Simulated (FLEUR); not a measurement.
## A series of single points on TaO2

System: TaO2 (6 atoms in the cell).
Method: Kohn-Sham DFT of a periodic cell, PBE, all-electron, no spin polarisation (FLEUR MaX-R8.1 (later development tree)).

The 7 runs differ only in the geometry, by an even scaling of the cell at fixed fractional positions. The structure derives from a Materials Project entry.

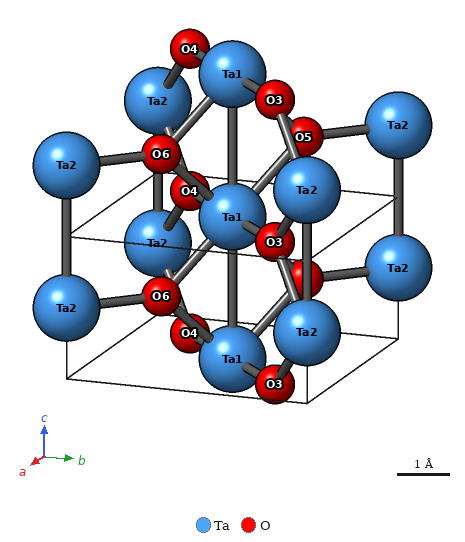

Figure 1. The structure of run 4 (ball-and-stick view of the cell of the calculation, repeated 1 × 1 × 2, seen slightly off an axis; atoms are numbered from 1 in the order of the input).

**Input of run 4**
```
<?xml version="1.0" encoding="UTF-8" standalone="no"?>
<fleurInput fleurInputVersion="0.39">
   <comment>
      TaO2                                                                                                
   </comment>
   <calculationSetup>
      <cutoffs Kmax="5.5" Gmax="17.0" GmaxXC="17.0" numbands="0"/>
      <scfLoop itmax="60" minDistance="0.00001" maxIterBroyd="15" imix="Anderson" alpha="0.05" precondParam="0.0" spinf="2.0" sdNocoIR="T"/>
      <coreElectrons ctail="T" frcor="F" kcrel="0" coretail_lmax="0"/>
      <xcFunctional name="pbe" relativisticCorrections="F"/>
      <magnetism jspins="1"/>
      <soc l_soc="F" theta="0.0" phi="0.0" spav="F"/>
      <expertModes spex="0" secvar="F"/>
      <geometryOptimization l_f="T" forcealpha="1.0" forcemix="BFGS" epsdisp="0.0005" epsforce="0.0002"/>
      <ldaU l_linMix="F" mixParam="0.05" spinf="1.0"/>
   </calculationSetup>
   <cell>
      <bzIntegration valenceElectrons="78.0" mode="hist" fermiSmearingEnergy="0.00183747">
         <kPointListSelection listName="default-1"/>
         <!-- k-points included here -->
         <xi:include xmlns:xi="http://www.w3.org/2001/XInclude" href="kpts.xml"> </xi:include>
      </bzIntegration>
      <!-- symmetry operations included here -->
      <xi:include xmlns:xi="http://www.w3.org/2001/XInclude" href="sym.xml"> </xi:include>
      <bulkLattice scale="1.0">
         <bravaisMatrix>
            <row-1>    9.4621346058863907     0.0000000000000000     0.0000000000000000</row-1>
            <row-2>    0.0000000000000000     9.4621346058863907     0.0000000000000000</row-2>
            <row-3>    0.0000000000000000     0.0000000000000000     5.4350431966881843</row-3>
         </bravaisMatrix>
      </bulkLattice>
   </cell>
   <atomSpecies>
      <species name="Tantalum (Ta)" element="Ta" atomicNumber="73">
         <mtSphere radius="2.12" gridPoints="721" logIncrement="0.018"/>
         <atomicCutoffs lmax="9" lnonsphr="7"/>
         <electronConfig flipSpins="F">
            <coreConfig>(1s1/2) (2s1/2) (2p1/2) (2p3/2) (3s1/2) (3p1/2) (3p3/2) (4s1/2) (3d3/2) (3d5/2) (4p1/2) (4p3/2) (4d3/2) (4d5/2)</coreConfig>
            <valenceConfig>(5s1/2) (5p1/2) (5p3/2) (6s1/2) (4f5/2) (4f7/2) (5d3/2) (5d5/2)</valenceConfig>
            <stateOccupation state="(5d3/2)" spinUp="0.600000" spinDown="0.600000"/>
            <stateOccupation state="(5d5/2)" spinUp="0.900000" spinDown="0.900000"/>
         </electronConfig>
         <energyParameters s="6" p="6" d="5" f="4"/>
         <lo type="SCLO" l="0" n="5" eDeriv="0"/>
         <lo type="SCLO" l="1" n="5" eDeriv="0"/>
         <lo type="SCLO" l="2" n="5" eDeriv="2"/>
         <lo type="SCLO" l="3" n="4" eDeriv="2"/>
      </species>
      <species name="Oxygen (O)" element="O" atomicNumber="8">
         <mtSphere radius="1.31" gridPoints="447" logIncrement="0.023"/>
         <atomicCutoffs lmax="8" lnonsphr="6"/>
         <electronConfig flipSpins="F">
            <coreConfig>(1s1/2)</coreConfig>
            <valenceConfig>(2s1/2) (2p1/2) (2p3/2)</valenceConfig>
            <stateOccupation state="(2p1/2)" spinUp="0.666667" spinDown="0.666667"/>
            <stateOccupation state="(2p3/2)" spinUp="1.333333" spinDown="1.333333"/>
         </electronConfig>
         <energyParameters s="2" p="2" d="3" f="4"/>
         <lo type="SCLO" l="0" n="2" eDeriv="2"/>
         <lo type="SCLO" l="1" n="2" eDeriv="2"/>
         <lo type="SCLO" l="2" n="3" eDeriv="2"/>
      </species>
   </atomSpecies>
   <atomGroups>
      <atomGroup species="Tantalum (Ta)">
         <relPos label="                   1">1.000/2.000 1.000/2.000 .0000000000</relPos>
         <relPos label="                   2">.0000000000 .0000000000 1.000/2.000</relPos>
         <force calculate="T" relaxXYZ="TTT"/>
      </atomGroup>
      <atomGroup species="Oxygen (O)">
         <relPos label="                   3">-.2147240000 -.2147240000 .0000000000</relPos>
         <relPos label="                   4">.2147240000 .2147240000 .0000000000</relPos>
         <relPos label="                   5">.2852760000 -.2852760000 1.000/2.000</relPos>
         <relPos label="                   6">-.2852760000 .2852760000 1.000/2.000</relPos>
         <force calculate="T" relaxXYZ="TTT"/>
      </atomGroup>
   </atomGroups>
   <output dos="F" band="F" slice="F">
      <checks vchk="F" cdinf="F"/>
      <bandDOS minEnergy="-.5*Htr" maxEnergy="0.5*Htr" sigma="0.015" storeEVData="T"/>
      <vacuumDOS vacdos="F" integ="F" star="F" nstars="0" locx1="0.0" locy1="0.0" locx2="0.0" locy2="0.0" nstm="0" tworkf="0.0"/>
      <unfoldingBand unfoldBand="F" supercellX="1" supercellY="1" supercellZ="1"/>
      <plotting iplot="0" polar="F">
         <plot TwoD="T" vec1="  1.0  0.0  0.0" vec2="  0.0  1.0  0.0" vec3="  0.0  0.0  1.0" zero="  0.0  0.0  0.0" file="plot"/>
      </plotting>
      <chargeDensitySlicing numkpt="0" minEigenval="0.0" maxEigenval="0.0" nnne="0" pallst="F"/>
      <specialOutput eonly="F"/>
      <moessbauerParams electricFieldGradient="T" isomerShift="T" coreHyperfine="T" valenceHyperfine="T"/>
      <magneticCircularDichroism mcd="F" energyLo="-10.0" energyUp="0.0"/>
   </output>
  <!-- We include the file relax.xml here to enable relaxations (see documentation) -->
  <xi:include xmlns:xi="http://www.w3.org/2001/XInclude" href="relax.xml"> <xi:fallback/> </xi:include>
</fleurInput>
```

Command:
```bash
inpgen -f crystal.txt -profile fastHighL; fleur_MPI
```

Run 2 has the same physical settings and fractional positions; its lattice vectors (Å) are:
```
   4.939474    0.000000    0.000000
   0.000000    4.939474    0.000000
   0.000000    0.000000    2.837230
```

**Results, with one run withheld**

| run | volume per atom (Å³) | free energy per atom, from the lowest run given (meV) |
| --- | --- | --- |
| 1 | 11.297 | 33.21 |
| 2 | 11.537 | ? |
| 3 | 11.778 | 2.38 |
| 4 | 12.018 | 0.00 |
| 5 | 12.258 | 5.19 |
| 6 | 12.499 | 16.98 |
| 7 | 12.739 | 35.02 |

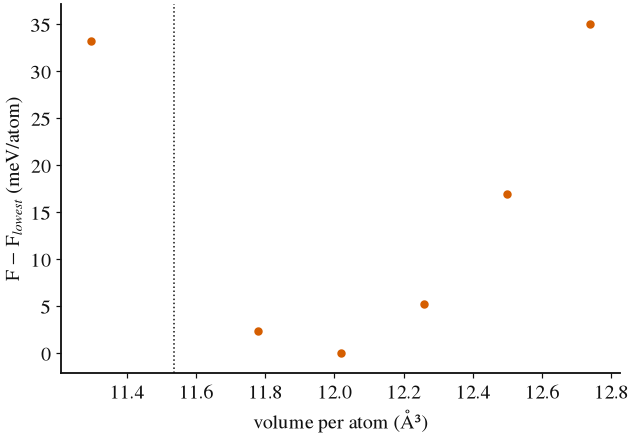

Figure 2. Free energy per atom of the runs given; the dotted line marks run 2.

Estimate the energy of run 2 from the others.

A cubic polynomial in V^(−2/3) (the Birch–Murnaghan form), fitted to the 6 runs given, misses them by at most 0.07 meV per atom. With x = V^(−2/3) − 0.18992 Å⁻², it reads F = 0.67564 − 1380.5 x + 5.8459e+05 x² + 4.3726e+05 x³ (meV per atom). At run 2 it gives 13.17 meV per atom, and the run itself gives 13.11. The fit has its minimum at 11.970 Å³ per atom, where V d²F/dV² gives 255 GPa. Cell shape and fractional positions are held, so this is the stiffness under even scaling; the relaxed bulk modulus wasn't computed.

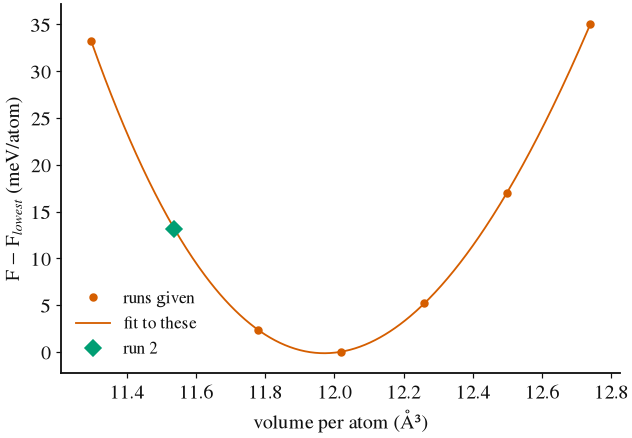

Figure 3. The fit and the withheld run.

**Output (run 2)**
```
Welcome to FLEUR        (www.flapw.de)
      MaX-Release 8.1          (www.max-centre.eu)

 ========== k-point set info ==========
 Selected k-point list: default-1
 k-point list type: mesh
 6 x 6 x 9
 Number of k points: 50

 ------------Calculation Setup---------------------------
 Number of MPI-tasks      :            1
 Number of PE/node        :            1
 Number of OMP-threads    :            1
 Most efficient MPI parallelization for:
           1           2           5          10          25          50
 Additional eigenvalue parallelization possible
 Number of basis functions:         1498
 Approximate size of matrices (H+S) per k-point:         0.033 GB
 --------------------------------------------------------

 Iteration:     1   Distance:      30.69350237 me/bohr^3

 Iteration:     2   Distance:      25.99933656 me/bohr^3

 Iteration:     3   Distance:       8.78147881 me/bohr^3

 Iteration:     4   Distance:       9.30944171 me/bohr^3

 Iteration:     5   Distance:       4.01002548 me/bohr^3

 Iteration:     6   Distance:       0.89312970 me/bohr^3

 Iteration:     7   Distance:       0.45872245 me/bohr^3

 Iteration:     8   Distance:       0.08782768 me/bohr^3

 Iteration:     9   Distance:       0.08235298 me/bohr^3

 Iteration:    10   Distance:       0.01547531 me/bohr^3

 Iteration:    11   Distance:       0.01755915 me/bohr^3

 Iteration:    12   Distance:       0.00231816 me/bohr^3

 Iteration:    13   Distance:       0.00118025 me/bohr^3

 Iteration:    14   Distance:       0.00085219 me/bohr^3

 Iteration:    15   Distance:       0.00004839 me/bohr^3

 Iteration:    16   Distance:       0.00004512 me/bohr^3

 Iteration:    17   Distance:       0.00002480 me/bohr^3

 Iteration:    18   Distance:       0.00000903 me/bohr^3

 ********************************************************************
 Run finished successfully
 Stop message:
   all done
 ********************************************************************
```

Notes: Spin–orbit coupling is left out, which matters for Ta.

Wall-clock times with 6 atoms in the input: PBE equation of state (6 runs), 14 to 20 min each; PBE single point, 23 min. They ran on one thread of Arm Neoverse V1. Each time covers all that its run computed. The hosts were shared with other jobs.
